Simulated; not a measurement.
Run report: AlP, single-point calculation

AlP (slab, 20 atoms in the cell), computed with DFT PBEsol, scalar-relativistic, plane waves, PAW, no spin polarisation.

The structure derives from an entry of the Crystallography Open Database. It belongs to a series of runs on one base structure; here: cutoff: 550. Figures and captions count atoms from 1; the log counts them from 0 in places.

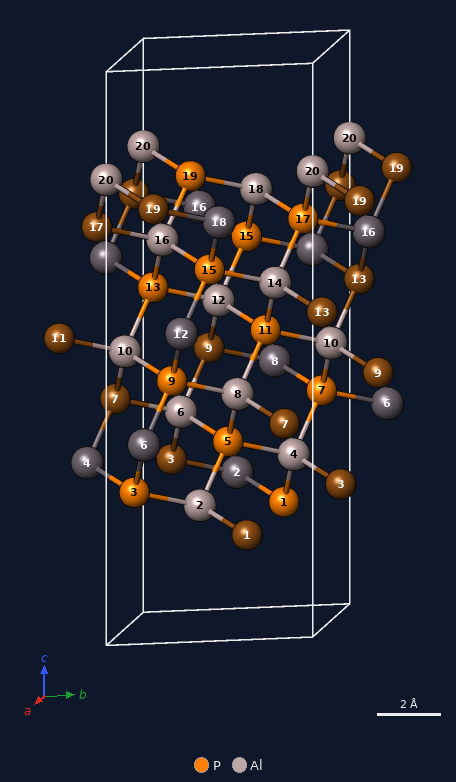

Figure 1. The structure (ball-and-stick view of the cell of the calculation, with the vacuum cut short, seen slightly off an axis; neighbours outside the cell are drawn fainter; atoms are numbered from 1 in the order of the input). An atom can appear more than once, as a periodic image.

Results in brief:

```tsv
quantity	value
outcome	converged
electrons treated	80
free energy	−12648.6489 eV
work function, top face	4.58 eV
work function, bottom face	5.25 eV
Fermi energy	−0.056 eV
gap on the k-point mesh	none (metallic)
work function (upper face)	4.58 eV
largest force (length of the vector)	1.968 eV/Å
hardware	2 threads of Intel Xeon (Emerald Rapids), 192 GiB of memory available, shared host
wall time	58 s (CPU time 1.9 min)
peak memory	2 GiB
```

The input:
```yaml
crystal:
  lattice:
    - [5.4703454814, 0.0, 0.0]
    - [-2.7351727407, 6.1160321784, 0.0]
    - [0.0, 0.0, 26.620461139]
  atoms:
    - { symbol: P, position: [0.1, 0.7, 0.2817381698] }
    - { symbol: Al, position: [0.7, 0.4, 0.3047130993] }
    - { symbol: P, position: [0.8, 0.1, 0.3276880288] }
    - { symbol: Al, position: [0.4, 0.8, 0.3506629583] }
    - { symbol: P, position: [0.5, 0.5, 0.3736378878] }
    - { symbol: Al, position: [0.1, 0.2, 0.3966128173] }
    - { symbol: P, position: [0.2, 0.9, 0.4195877468] }
    - { symbol: Al, position: [0.8, 0.6, 0.4425626763] }
    - { symbol: P, position: [0.9, 0.3, 0.4655376058] }
    - { symbol: Al, position: [0.5, 0.0, 0.4885125353] }
    - { symbol: P, position: [0.6, 0.7, 0.5114874647] }
    - { symbol: Al, position: [0.2, 0.4, 0.5344623942] }
    - { symbol: P, position: [0.3, 0.1, 0.5574373237] }
    - { symbol: Al, position: [0.9, 0.8, 0.5804122532] }
    - { symbol: P, position: [0.0, 0.5, 0.6033871827] }
    - { symbol: Al, position: [0.6, 0.2, 0.6263621122] }
    - { symbol: P, position: [0.7, 0.9, 0.6493370417] }
    - { symbol: Al, position: [0.3, 0.6, 0.6723119712] }
    - { symbol: P, position: [0.4, 0.3, 0.6952869007] }
    - { symbol: Al, position: [0.0, 0.0, 0.7182618302] }
basis:
  ecutwfc: 550
kpoints:
  mp_grid: { grid: [6, 5, 1] }
hamiltonian:
  xc: pbesol
scf:
  occupations: { method: gaussian, width: 0.05 }
output:
  forces: true
  stress: true
  eigenvalues: true
efield:
  axis: 3
  dipole_correction: true
  ramp_width: 0.04
```

Command:
```bash
dft run input.yaml --threads 2 --pin off --max-ram 5120MiB --backend cpu --events-out ev --progress --plain --runs-dir out
```

The program's output:
```
Engine: dft, x86_64-unknown-linux-gnu
Pseudopotentials: kind: paw
Pseudopotential: P, paw, valence charge 5, recommended cutoff 420 eV (normal), P.paw
Pseudopotential: Al, paw, valence charge 3, recommended cutoff 420 eV (normal), Al.paw
Functional definition: PBEsol
  exchange = pbesol_x
  correlation = pbesol_c
Crystal: 20 atoms, lattice volume = 890.636 Å³
Basis set: ecut = 550 eV, 26165 PW (Γ), exchange–correlation on 90×108×432 points (8 copies of the dense FFT grid, shifted against one another)
Bands: 60, of which v1, the nominal top of the filled ones, is band 40 counted from 1 (39 counted from 0)
Symmetry: 1 space group operations
Space group: P1 (ITA 1), of the structure as read, at distance tolerance 9.6e-5 Å
k-points: 16 of 30 (time reversal used)
Non-local potential: P, projectors of the file, l = 0: 2, l = 1: 2, l = 2: 2
Non-local potential: Al, projectors of the file, l = 0: 2, l = 1: 2, l = 2: 1
PAW form: soft (Blöchl's): semilocal exchange-correlation on the pseudo side does not see the compensation charge
PAW frozen core: P, regenerated for the run's functional, and the local potential with it (the file was generated under x = pbe(κ = 0.804, μ = 0.2195149727645171), c = pbe(β = 0.06672455060314922))
PAW frozen core: Al, regenerated for the run's functional, and the local potential with it (the file was generated under x = pbe(κ = 0.804, μ = 0.2195149727645171), c = pbe(β = 0.06672455060314922))
PAW one-centre angular grid: P, 110 points (default); XC on 64 Gauss nodes
PAW one-centre angular grid: Al, 110 points (default); XC on 64 Gauss nodes
Initial density: superposition of atomic densities (neutral atoms: chi_scale 0, normalization atom), corrected by the library's trained network
Initial wavefunctions: pseudopotential atomic-orbital guess
Functional: x = pbesol(κ = 0.804, μ = 0.12345679012345678), c = pbesol(β = 0.046)
SCF iter   1: F=—  HF=-12648.677410 eV  |F-HF|=—  |Δ(HF+E_count)|=         —  Δρ=3.22e-3  dr2=7.82e-1  ethr=1.77e-3  p=0.132 e·Å  D=2.69e-2 V/Å  ΔV_dip=-0.72 eV  dr2_dipole=4.43e-1  V_vac-E_F(+/−)=4.56/5.28 eV  ⟨swp⟩=8.8  Hψ=5730  notcnv=0  defer=156
efield: sawtooth ramp at fractional position 0.9800 (placed from the atoms, in the widest stretch of the axis that holds none; the zero of the levels goes with the place), width 0.0400; the density the first Hamiltonian is built on has a dipole p = 0.132 e·Å; the dipole correction subtracts the counter field D = 2.69e-2 V/Å, which shifts the + side's vacuum level by -0.72 eV against the − side's; the planar-averaged density in the ramp window peaks in size at 1.2e-5 e/Å³
preconditioner: auto → LDOS  [metal: Δε(μ)=0.016 eV  Ē_g=7.715 eV  σ=0.050 eV  W_gap=0.18  n_scr=84 (ndim 8)  ℏωp=11.1 eV  f_vac=0.447  D(μ)=10.23/eV (n_scr^D=50)  β→1.0]
SCF iter   2: F=—  HF=-12648.651452 eV  |F-HF|=—  |Δ(HF+E_count)|=   2.60e-2  Δρ=1.32e-3  dr2=3.58e-2  ethr=9.78e-4  p=0.124 e·Å  D=2.51e-2 V/Å  ΔV_dip=-0.67 eV  dr2_dipole=2.20e-3  V_vac-E_F(+/−)=4.56/5.23 eV  ⟨swp⟩=2.0  Hψ=1146  notcnv=0  defer=180
SCF iter   3: F=—  HF=-12648.649941 eV  |F-HF|=—  |Δ(HF+E_count)|=   1.51e-3  Δρ=5.53e-4  dr2=1.37e-2  ethr=4.48e-5  p=0.122 e·Å  D=2.47e-2 V/Å  ΔV_dip=-0.66 eV  dr2_dipole=3.90e-3  V_vac-E_F(+/−)=4.59/5.25 eV  ⟨swp⟩=2.1  Hψ=1314  notcnv=0  defer=226
SCF iter   4: F=—  HF=-12648.648975 eV  |F-HF|=—  |Δ(HF+E_count)|=   9.66e-4  Δρ=2.30e-4  dr2=1.77e-3  ethr=1.71e-5  p=0.122 e·Å  D=2.49e-2 V/Å  ΔV_dip=-0.66 eV  dr2_dipole=5.86e-4  V_vac-E_F(+/−)=4.58/5.25 eV  ⟨swp⟩=2.2  Hψ=1131  notcnv=0  defer=226
SCF iter   5: F=—  HF=-12648.648858 eV  |F-HF|=—  |Δ(HF+E_count)|=   1.17e-4  Δρ=1.22e-4  dr2=4.67e-4  ethr=2.21e-6  p=0.123 e·Å  D=2.49e-2 V/Å  ΔV_dip=-0.66 eV  dr2_dipole=6.68e-5  V_vac-E_F(+/−)=4.58/5.25 eV  ⟨swp⟩=2.2  Hψ=1198  notcnv=0  defer=226
SCF iter   6: F=—  HF=-12648.648806 eV  |F-HF|=—  |Δ(HF+E_count)|=   5.16e-5  Δρ=6.30e-5  dr2=1.24e-4  ethr=5.84e-7  p=0.123 e·Å  D=2.50e-2 V/Å  ΔV_dip=-0.67 eV  dr2_dipole=3.22e-5  V_vac-E_F(+/−)=4.58/5.25 eV  ⟨swp⟩=2.1  Hψ=1160  notcnv=0  defer=226
SCF iter   7: F=—  HF=-12648.648801 eV  |F-HF|=—  |Δ(HF+E_count)|=   5.08e-6  Δρ=3.10e-5  dr2=3.69e-5  ethr=1.55e-7  p=0.123 e·Å  D=2.51e-2 V/Å  ΔV_dip=-0.67 eV  dr2_dipole=1.46e-5  V_vac-E_F(+/−)=4.58/5.25 eV  ⟨swp⟩=2.4  Hψ=1279  notcnv=0  defer=226
SCF iter   8: F=—  HF=-12648.648906 eV  |F-HF|=—  |Δ(HF+E_count)|=   1.04e-4  Δρ=1.76e-5  dr2=9.13e-6  ethr=4.62e-8  p=0.123 e·Å  D=2.51e-2 V/Å  ΔV_dip=-0.67 eV  dr2_dipole=1.55e-6  V_vac-E_F(+/−)=4.58/5.25 eV  ⟨swp⟩=2.1  Hψ=1446  notcnv=0  defer=226
SCF iter   9: F=—  HF=-12648.648907 eV  |F-HF|=—  |Δ(HF+E_count)|=   9.90e-7  Δρ=1.08e-5  dr2=3.39e-6  ethr=1.14e-8  p=0.123 e·Å  D=2.51e-2 V/Å  ΔV_dip=-0.67 eV  dr2_dipole=2.48e-7  V_vac-E_F(+/−)=4.58/5.25 eV  ⟨swp⟩=2.0  Hψ=1159  notcnv=0  defer=226
SCF iter  10: F=—  HF=-12648.648906 eV  |F-HF|=—  |Δ(HF+E_count)|=   3.85e-7  Δρ=6.24e-6  dr2=1.12e-6  ethr=4.24e-9  p=0.123 e·Å  D=2.51e-2 V/Å  ΔV_dip=-0.67 eV  dr2_dipole=1.31e-7  V_vac-E_F(+/−)=4.58/5.25 eV  ⟨swp⟩=2.0  Hψ=1151  notcnv=0  defer=226
SCF iter  11: F=—  HF=-12648.648906 eV  |F-HF|=—  |Δ(HF+E_count)|=   7.36e-8  Δρ=3.30e-6  dr2=3.18e-7  ethr=1.39e-9  p=0.123 e·Å  D=2.51e-2 V/Å  ΔV_dip=-0.67 eV  dr2_dipole=3.95e-8  V_vac-E_F(+/−)=4.58/5.25 eV  ⟨swp⟩=2.9  Hψ=1102  notcnv=0  defer=226
SCF iter  12: F=-12648.648906 eV  HF=-12648.648906 eV  |F-HF|=4.42e-8  |Δ(HF+E_count)|=   7.30e-9  Δρ=1.34e-6  dr2=5.86e-8  ethr=1.25e-10  p=0.123 e·Å  D=2.51e-2 V/Å  ΔV_dip=-0.67 eV  dr2_dipole=8.29e-9  V_vac-E_F(+/−)=4.58/5.25 eV  ⟨swp⟩=23.4  Hψ=7277  notcnv=0
SCF 1 converged in 12 iterations: F = -12648.648906 eV  dr2 = 5.86e-8
  greatest PAW one-centre occupation: 0.810 electrons in one spin orbital (limit 2), on the P atom at site 0 (counted from 0), in its partial waves of l = 0
```

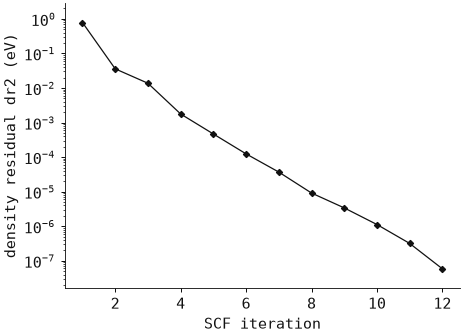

Figure 2. Convergence of the self-consistent field: density residual dr2 against the SCF iteration. The residual falls at every step.

```
SCF converged after 12 iterations
Free energy (F): -12648.648906 eV
Harris-Foulkes:  -12648.648906 eV  (|F-HF|=4.42e-8)
Internal energy: -12648.632190 eV  (E = F + TS)
E sigma→0 (E₀):  -12648.640548 eV
Entropy (-TS):   -0.016716 eV (-0.836 meV/atom)
Fermi energy:    -0.056482 eV
Dipole field:    D = 0.025023 V/Å  (p = 0.123164 e·Å, saw-weighted, corrected)
Work function:   Φ+ = 4.5843 eV   Φ− = 5.2504 eV
Levels:          The Fermi level and band energies are counted from a zero that moves with the ramp; work functions are not
--- Per-component energies (eV) ---
  E_band       = -392.475539
  E_kinetic    = 917.116817
  E_local      = -22967.548299  (includes V_loc(G=0)·N_el)
  E_nonlocal   = 448.271943
  E_hartree    = 11103.377661
  E_xc         = -992.930353
  E_vxc        = -883.721782  (∫ρ·V_xc dr)
  E_paw        = -10089.594325  (= ΣΔE_a)
  E_vpaw       = -113.502253  (= ΣTr[D̂ρ^β])
  E_aug_tail   = -0.000003  (compensation charges beyond the density's cutoff)
  E_efield     = 0.001541  (sawtooth field / dipole correction)
  E_vefield    = 0.156126  (∫n·V_field dr)
  E_ewald      = 8932.020477
  E_core_change = 0.652351  (= ΣΔE_core)
  E_smearing   = -0.016716  (= −TS)
  E_closure    = -0.000000  (closes the sum)
  Σ components = -12648.648906   (vs F -12648.648906, Δ=0.00e0)
--- Forces (eV/Å), atoms counted from 1 ---
  atom   1  P     -0.66092316    -0.03938053    -0.24285141
  atom   2  Al     1.41070590     0.70815418     1.17452824
  atom   3  P     -0.01797087    -0.46680030    -0.46780661
  atom   4  Al    -0.28425019    -0.01052921    -0.25879431
  atom   5  P     -0.31006017    -0.27024627    -0.20799445
  atom   6  Al    -0.15865783     0.03618638    -0.22674574
  atom   7  P     -0.08055469    -0.02075902     0.22046042
  atom   8  Al     0.28556748     0.06141554    -0.10085395
  atom   9  P     -0.03290440     0.03308352     0.23400950
  atom  10  Al    -0.10307910     0.00575691    -0.13177349
  atom  11  P     -0.11007013     0.00018637     0.07876636
  atom  12  Al     0.11401907    -0.05121680    -0.10430915
  atom  13  P      0.00323271    -0.02042276     0.03086030
  atom  14  Al     0.17636764    -0.09817921    -0.21638670
  atom  15  P     -0.27634380     0.19555865     0.31684355
  atom  16  Al    -0.41060852     0.14907896     0.09064548
  atom  17  P     -0.52982324     0.05408423     0.37512935
  atom  18  Al     0.40085775    -0.58700765    -0.47282103
  atom  19  P     -0.32681260     0.36225042     0.51810412
  atom  20  Al     0.91133160    -0.04120291    -0.60899139
  max |Σ_I F_I| component: 2.34e-5 eV/Å
--- Stress (GPa, compression-positive) ---
       -0.973473       0.059010       0.114454
        0.059011      -0.962860      -0.112260
        0.114454      -0.112284      -0.273778
  P = ⅓ Tr σ = -0.7367 GPa (-7.367 kbar)
--- Band table (eV; the first three rows and the last of 16) ---
  k-point 0: bands = ["-12.0991", "-11.5766", "-10.8907", "-10.2658", "-10.0830", "-10.0627", "-9.8841", "-9.6199", "-9.5561", "-8.9343", "-5.9140", "-5.6827", "-5.6577", "-5.5026", "-5.3321", "-5.2207", "-4.9088", "-4.1454", "-4.1061", "-3.9481", "-3.7153", "-3.6732", "-3.4136", "-3.3899", "-3.0187", "-2.9687", "-2.8454", "-2.7348", "-2.5884", "-2.5522", "-2.4194", "-2.1033", "-1.7717", "-1.5169", "-1.3948", "-1.0133", "-0.9308", "-0.7561", "-0.5491", "-0.0842", "0.0478", "0.2217", "0.9560", "1.4698", "1.9343", "2.3694", "2.7722", "2.8701", "3.0911", "3.1825", "3.2670", "3.2927", "3.5175", "3.6636", "3.7897", "3.9336", "3.9932", "4.0682", "4.2157", "4.2663"]
  k-point 1: bands = ["-11.9841", "-11.4707", "-10.8122", "-10.5566", "-10.2322", "-10.1110", "-9.9034", "-9.6546", "-9.5662", "-8.9960", "-5.8310", "-5.6748", "-5.6547", "-5.4141", "-5.2394", "-5.0591", "-4.8733", "-4.1228", "-3.8798", "-3.8204", "-3.7730", "-3.4076", "-3.3130", "-3.2239", "-3.1033", "-2.9402", "-2.8733", "-2.7299", "-2.6405", "-2.4011", "-2.3040", "-2.0717", "-1.9149", "-1.7033", "-1.4474", "-1.3132", "-0.9288", "-0.8416", "-0.6015", "-0.1114", "0.0212", "0.3681", "1.0525", "1.4993", "1.8491", "2.1291", "2.2874", "2.5197", "2.6500", "2.8004", "3.0680", "3.2117", "3.3575", "3.4290", "3.5524", "3.6231", "3.7518", "3.9871", "4.0914", "4.1460"]
  k-point 2: bands = ["-11.6527", "-11.2077", "-11.0943", "-10.7493", "-10.4778", "-10.2271", "-9.9525", "-9.7125", "-9.5867", "-9.0932", "-5.9457", "-5.7668", "-5.5868", "-5.2782", "-5.0154", "-4.6958", "-4.3790", "-4.0954", "-3.8754", "-3.6656", "-3.5660", "-3.1417", "-3.1077", "-3.0185", "-2.9513", "-2.8254", "-2.7862", "-2.7384", "-2.5973", "-2.4165", "-2.3556", "-2.2488", "-1.9979", "-1.9240", "-1.7721", "-1.5333", "-0.9821", "-0.9129", "-0.7019", "-0.1472", "-0.0793", "0.5664", "0.9858", "1.1972", "1.4781", "1.7793", "1.9376", "2.1153", "2.4069", "2.5765", "2.6550", "2.8931", "2.9612", "3.1580", "3.3738", "3.6801", "3.8067", "3.9323", "3.9877", "4.1617"]
  k-point 15: bands = ["-11.2297", "-11.0128", "-10.8471", "-10.6820", "-10.5527", "-10.4041", "-10.1883", "-9.8827", "-9.8126", "-9.0396", "-6.0945", "-5.9088", "-5.7460", "-5.6368", "-5.3997", "-5.1487", "-4.9059", "-4.7627", "-4.2335", "-3.9913", "-3.7455", "-3.5894", "-3.3204", "-3.1207", "-2.8343", "-2.5632", "-2.4047", "-2.3395", "-2.1208", "-2.0684", "-1.9559", "-1.8426", "-1.7655", "-1.6829", "-1.5799", "-1.3649", "-0.9926", "-0.8042", "-0.5396", "-0.1520", "0.0492", "0.5535", "0.9627", "1.8704", "2.6029", "2.7628", "2.9815", "3.0714", "3.2383", "3.3448", "3.5028", "3.5543", "3.6720", "3.8100", "3.9735", "4.0127", "4.0854", "4.2308", "4.2823", "4.3391"]
```

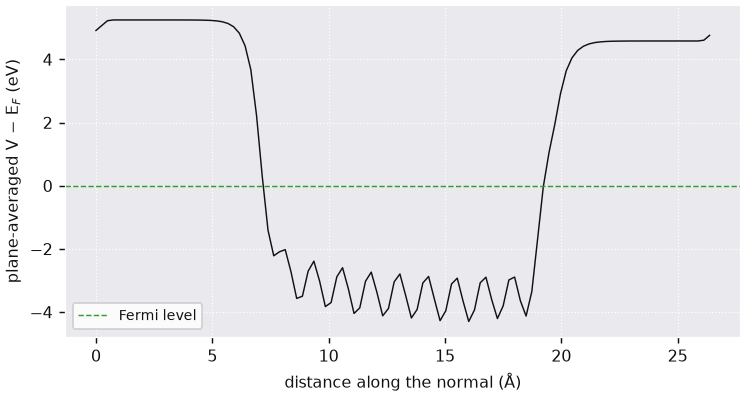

Figure 3. Plane average of the electrostatic potential energy of an electron across the cell, from the Fermi level. The vacuum level lies 4.58 eV above the Fermi level on the upper side and 5.25 eV on the lower.

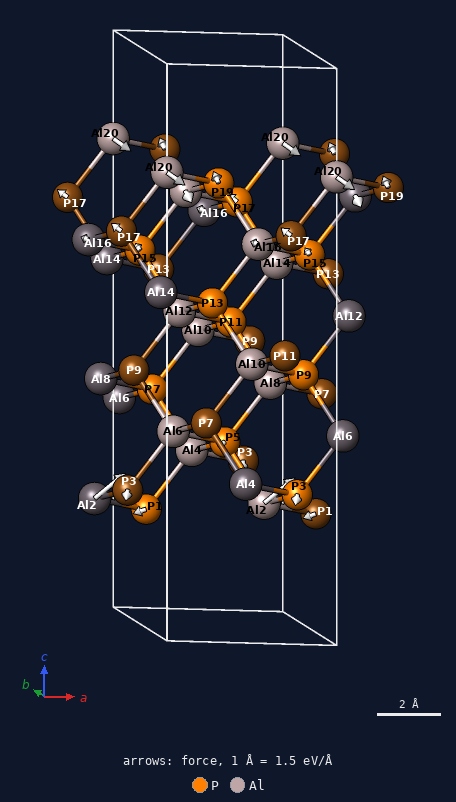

Figure 4. Forces on the atoms as white arrows (ball-and-stick view of the cell of the calculation, with the vacuum cut short, seen slightly off an axis; neighbours outside the cell are drawn fainter; atoms are numbered from 1 in the order of the input); the smallest are left out. The largest act on Al2 (1.97 eV/Å); Al20 (1.10 eV/Å); Al18 (0.85 eV/Å); P19 (0.71 eV/Å), among others. The geometry is not a stationary point of this energy.
